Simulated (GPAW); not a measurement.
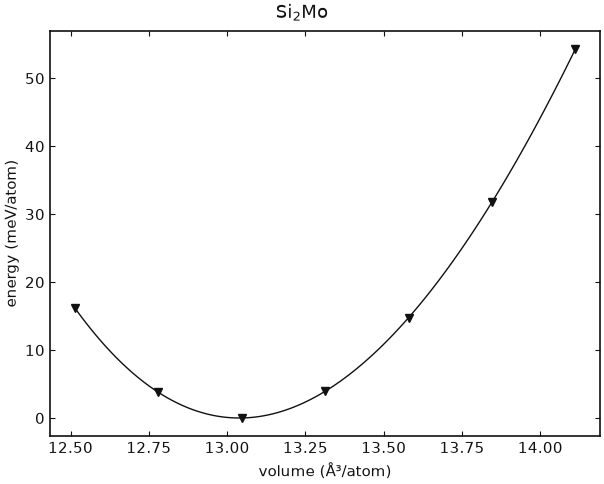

The plot gives the computed energy against volume for Si₂Mo, space group P6_222 (No. 180).

Cell as given: a = 4.585 Å, b = 4.585 Å, c = 6.580 Å, α = 90.00°, β = 90.00°, γ = 120.00°; 9 atoms.

Method: PAW DFT in plane waves, on a grid or in atomic orbitals, no spin polarisation; energies at scaled volumes of the given cell, shape and fractions fixed, counted from the fit's minimum, third-order Birch-Murnaghan fit (GPAW 26.7.0). Level: LDA.

k mesh 5×5×3; occupations Fermi–Dirac; smearing width 0.05 eV; potentials GPAW PAW data sets (gpaw data 1.2.1); wave cutoff 600 eV; program settings basis pw.

What equilibrium volume and bulk modulus follow from the curve?

A third-order Birch–Murnaghan fit gives V0 = 13.04 Å³/atom, B0 = 228 GPa and B′ = 4.5.

Note: the atomic fractions, and in a volume scan the shape, are frozen while scaling, which makes layered, chain and framework solids too stiff.

The computed values:

```
volume (Å³/atom)  energy (meV/atom)
           12.51              16.17
           12.78               3.78
           13.05               0.00
           13.31               3.93
           13.58              14.76
           13.85              31.77
           14.11              54.29
```

Timing: the LDA equation of state behind this (9 atoms in its input) took 10 min of wall time on one thread of Arm Neoverse V2. The host was shared with other jobs, which can slow a run.
